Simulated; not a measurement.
# CsLuS2: what the electrons do

Space group P6_3/mmc. The cell comes from a database of computed structures, not from a measurement.

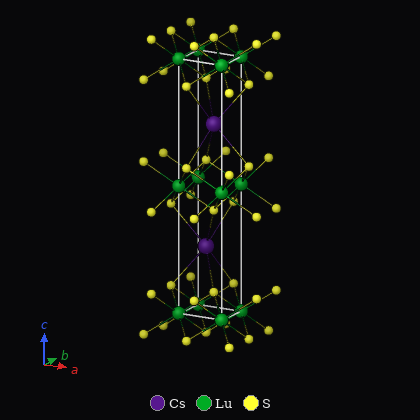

The conventional cell.

Input

```
crystal:
  lattice:
    - [3.9892118638, 0.0, 0.0]
    - [-1.9946059319, 3.4547588151, 0.0]
    - [0.0, 0.0, 16.05657571]
  atoms:
    - { symbol: Cs, position: [0.33333333, 0.66666667, 0.25] }
    - { symbol: Cs, position: [0.66666667, 0.33333333, 0.75] }
    - { symbol: Lu, position: [0.0, 0.0, 0.5] }
    - { symbol: Lu, position: [0.0, 0.0, 0.0] }
    - { symbol: S, position: [0.33333333, 0.66666667, 0.91088196] }
    - { symbol: S, position: [0.66666667, 0.33333333, 0.08911804] }
    - { symbol: S, position: [0.66666667, 0.33333333, 0.41088196] }
    - { symbol: S, position: [0.33333333, 0.66666667, 0.58911804] }
basis:
  ecutwfc: 420
  fft_grid_basis: typed
kpoints:
  mp_grid: { grid: [9, 9, 2] }
hamiltonian:
  xc: pbe
scf:
  occupations: { method: gaussian, width: 0.05 }
output:
  forces: true
  stress: true
  eigenvalues: true
  bader: true
  write_density: true
  volumetric_format: npy
  elf: true
```

Launched as:

```sh
dft run input.yaml --threads 2 --pin off --max-ram 4096MiB --backend cpu --events-out ev --progress --plain --runs-dir out
```

The picture shows the conventional cell (a = 3.99 Å, b = 3.99 Å, c = 16.06 Å, α = 90.00°, β = 90.00°, γ = 120.00°).

Method: DFT PBE, scalar-relativistic, plane waves, PAW.

Core electrons are frozen (PAW), so the maps are meaningful between the atoms, not at the nuclei.

### 1. Bonding charge

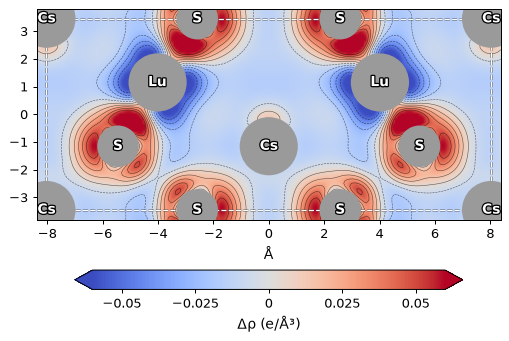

Bonding charge density, ρ(crystal) − Σ ρ(neutral atoms): a map on the (110) plane of the conventional cell, with grey discs over the atomic cores. Cores are masked to 1.0 Å (Cs), 1.0 Å (Lu) and 0.7 Å (S).

**Where does charge go when the atoms form this crystal?**

Lu–S (2.71 Å): Δρ is +0.06 e/Å³ at the midpoint. Cs–S (3.46 Å): Δρ is about zero at the midpoint, so little or no bond charge builds up halfway. Over the whole cell, outside the masked cores, the largest gain, 0.1 e/Å³, lies 1.0 Å from a sulfur nucleus and 1.7 Å from a lutetium one, and the largest loss lies at the edge of the masked core of Lu. In all about 0.25 e an atom is rearranged against the free atoms. Bader charges: Cs +0.76, Lu +1.93 and S −1.34 e.

### 2. States by energy

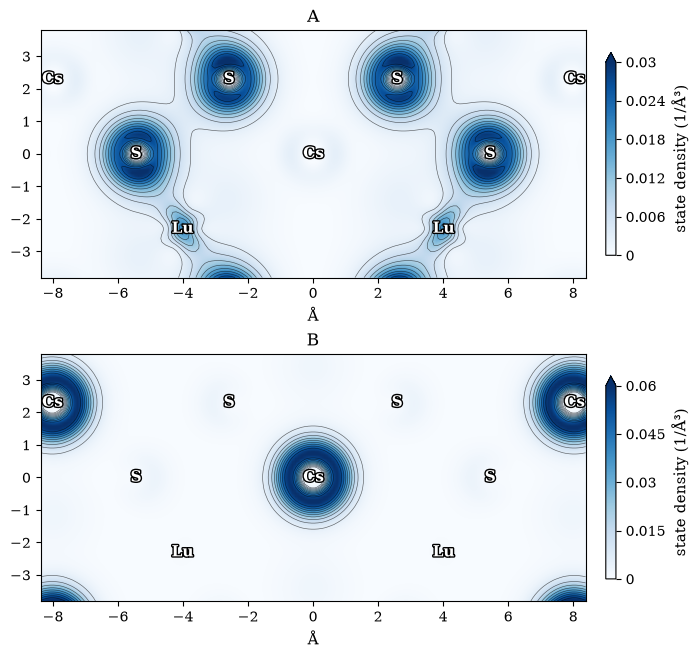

CsLuS2: densities of the states in two energy windows, on the (110) plane of the conventional cell.

**Match the panels to the energy ranges (zero at the valence-band maximum): −8.8 to −7.4 eV and −2.5 to −1.2 eV.**

Panel A: −2.5 to −1.2 eV, the middle third of the upper valence band, mainly S 3p (80 %) and Lu 5d (15 %).
Panel B: −8.8 to −7.4 eV, a separate group of bands, mainly Cs 5p (95 %).
The characters are Löwdin shares on a minimal set of atomic orbitals.

### 3. Change of volume

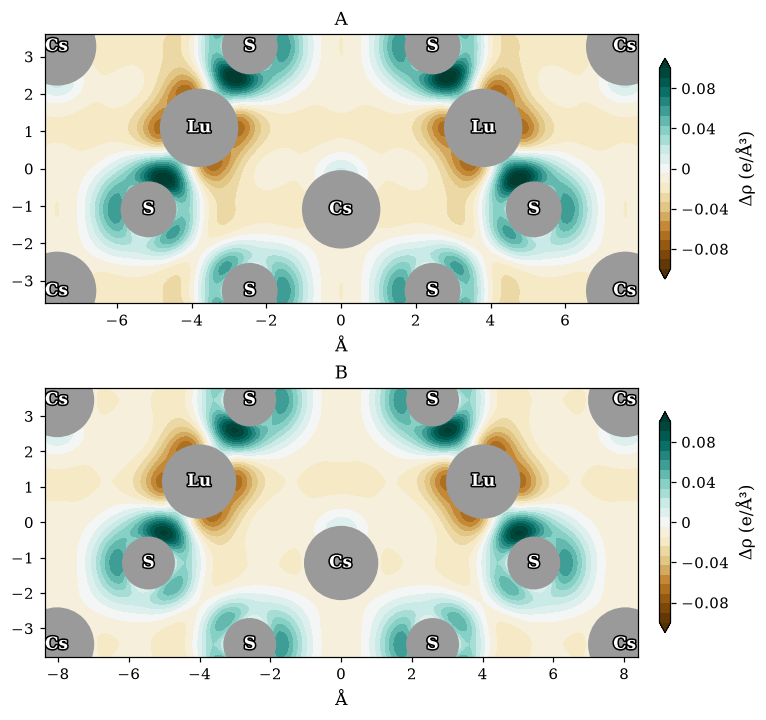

CsLuS2: deformation density on the (110) plane of the conventional cell at two volumes, with the same fractional coordinates and one colour scale. Grey discs cover the cores.

**How do the two volumes compare, and how does the bonding charge respond?**

B is the larger cell: A has 85 % of the volume of B.
From B to A, Lu–S goes from 2.71 to 2.57 Å, and Δρ at its midpoint from +0.06 to +0.07 e/Å³.
From B to A, Cs–S goes from 3.46 to 3.28 Å, and Δρ at its midpoint from about zero to +0.006 e/Å³.
The pressure is 1 GPa in B and 13 GPa in A.
Bader charges in B: Cs +0.76, Lu +1.93 and S −1.34 e; in A: Cs +0.73, Lu +1.85 and S −1.29 e.
The rearranged charge is 0.25 e an atom in B and 0.23 e in A.
The scaled cell isn't relaxed: forces reach 1.2 eV/Å.

### 4. Doping

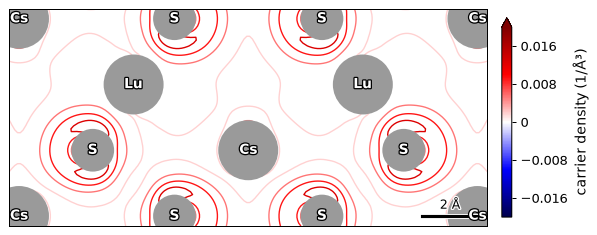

Where the hole sits when 0.25 electron is taken from the 8-atom cell of the calculation (uniform compensating background, atoms fixed); the change of density for each carrier, counted positive where the carrier is: a map on the (110) plane of the conventional cell, with grey discs over the atomic cores. Cores are masked to 1.0 Å (Cs), 1.0 Å (Lu) and 0.7 Å (S).

**Where does the doped charge go?**

Summed over atomic cells sized by the Bader volumes, the hole divides as S about 75 %, Cs about 20 % and Lu about 10 %; the most favoured element is S, which fills 55 % of the volume. Over the whole cell, outside the cores, it is densest at the edge of the masked core of S. The counter-flow of charge adds up to under 0.1 e for each carrier. These are shares of the net change, screening included; the states that take the carrier can be more concentrated.

### 5. Moving an atom

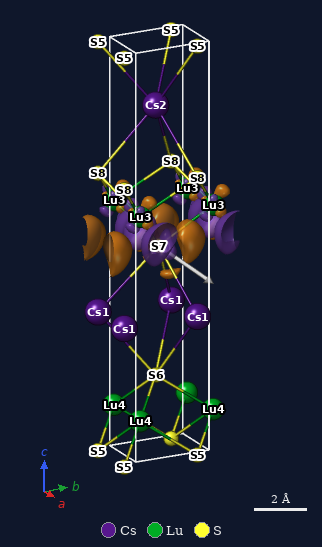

*S7 was moved by 0.15 Å roughly along [2 2 −1] in the axes of the cell drawn (arrow, not to scale). Change of the density less the rigid motion of the neutral atom's own density: orange surfaces at +0.008 and purple ones at −0.008 e/Å³, in the cell of the calculation (origin moved) seen slightly off an axis.*

**How do the electrons respond beyond following the atom?**

About 0.12 e is rearranged in the cell. Outside the cores the largest gain, 0.02 e/Å³, lies 1.2 Å from a sulfur nucleus and 1.6 Å from a lutetium one, and the largest loss, 0.03 e/Å³, lies 1.3 Å from a sulfur nucleus and 1.6 Å from a lutetium one.

**What restoring force does the calculation give for this move?**

The force on it changes by 0.69 eV/Å along the move, against it: a stiffness of about 4.6 eV/Å² for this sublattice shift.

### 6. Putting it together

The hole favours S (75 % of it on 55 % of the volume), in line with the top of the valence band, which is mainly S 3p. A carrier enters the states at the band edge, and screening then spreads part of it over the cell. The two pressures give a mean stiffness −ΔP/Δln V of about 75 GPa over this range, with the atoms held at their fractional positions.

Run times: 5 timed runs behind this (inputs of 8 atoms) needed 11 to 88 s of wall time each (median 34 s), on 2 threads of Arm Neoverse V1. The hosts were shared, and the program was a development build.
